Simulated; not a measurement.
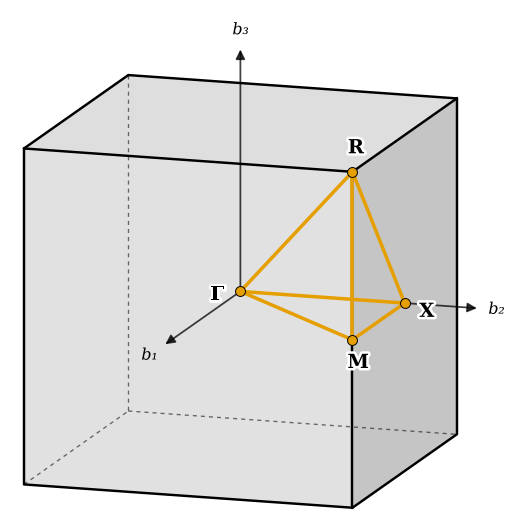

Crystal: MgPd, a calculation's input that goes back to an entry of the Crystallography Open Database (an earlier step may have relaxed or displaced it). The figure shows the first Brillouin zone with its special points and a band path. All values are computed from the atomic coordinates in the standard setting (tolerance 0.002 Å).

Labels and path follow the convention of Hinuma et al. (2017), as computed by seekpath; the arrows show the directions of the reciprocal primitive vectors b₁, b₂, b₃.

**What lattice type do the shape and the labels point to?**

A simple cubic lattice (cP; extended symbol cP2). The zone is a cube: 6 faces (6 with 4 edges), 12 edges, 8 vertices.

**In which order does the conventional band path visit the special points?**

Γ–X–M–Γ–R–X | R–M

The LDA single point behind this (2 atoms in its input) took 2.1 s (wall time) on one thread (processor not recorded). The program was a development build.
